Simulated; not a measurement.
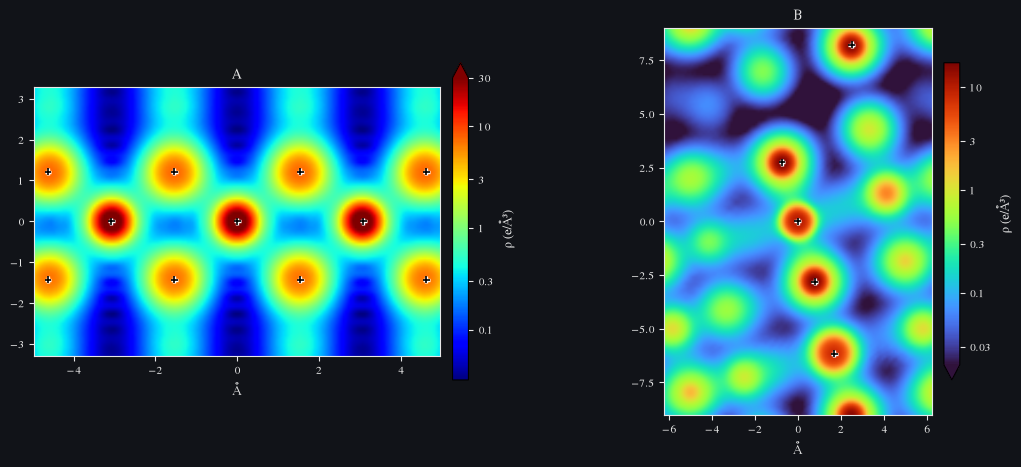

The valence charge density (pseudo) of 2 systems, each on a plane through atoms (crosses mark nuclei in the plane).

These are results of DFT PBE, scalar-relativistic, plane waves, PAW, not measurements.

System 1: Ga2O3, the (100) plane of the conventional cell. Space group C2/m; a structure from a database of computed crystals, not necessarily the ambient phase.

```
CELL_PARAMETERS angstrom
12.45419 0.00000 0.01245
0.00000 3.08329 0.00000
-1.39798 0.00000 5.70894
ATOMIC_POSITIONS crystal
Ga 0.34150 0.00000 0.68582
Ga 0.84150 0.50000 0.68582
Ga 0.15850 0.50000 0.31418
Ga 0.65850 0.00000 0.31418
Ga 0.41007 0.50000 0.20527
Ga 0.91007 0.00000 0.20527
Ga 0.08993 0.00000 0.79473
Ga 0.58993 0.50000 0.79473
O 0.00398 0.50000 0.74331
O 0.50398 0.00000 0.74331
O 0.49602 0.00000 0.25669
O 0.99602 0.50000 0.25669
O 0.32630 0.50000 0.43567
O 0.82630 0.00000 0.43567
O 0.17370 0.00000 0.56433
O 0.67370 0.50000 0.56433
O 0.16351 0.00000 0.10920
O 0.66351 0.50000 0.10920
O 0.33649 0.50000 0.89080
O 0.83649 0.00000 0.89080
```

System 2: TiBi13Te21 (cell with a defect), the (011̄) plane of the calculation cell. Spin-polarised.

Which map belongs to which system?

Panel A is system 1, Ga2O3: the plane holds Ga and O. Ga–O (1.97 Å): ρ at the midpoint is about 0.64 e/Å³. Panel B is system 2, TiBi13Te21: the plane holds Ti, Bi and Te. Ti–Te (2.84 Å): the density is about 0.34 e/Å³ at the midpoint, with its minimum of 0.3 e/Å³ about 1.2 Å from Ti.

Wall times: PBE cell relaxation (10 atoms), 35 s on 8 threads; PBE relaxation (35 atoms), 2.1 min on 4 threads. They ran on Intel Xeon 6975P-C (Granite Rapids). Launch command of the longer: `dft run input.yaml --threads 4 --pin off --max-ram 10240MiB --backend cpu --events-out ev --progress --plain --runs-dir out`. This isn't a like-for-like benchmark. The hosts were shared, and the program was a development build.
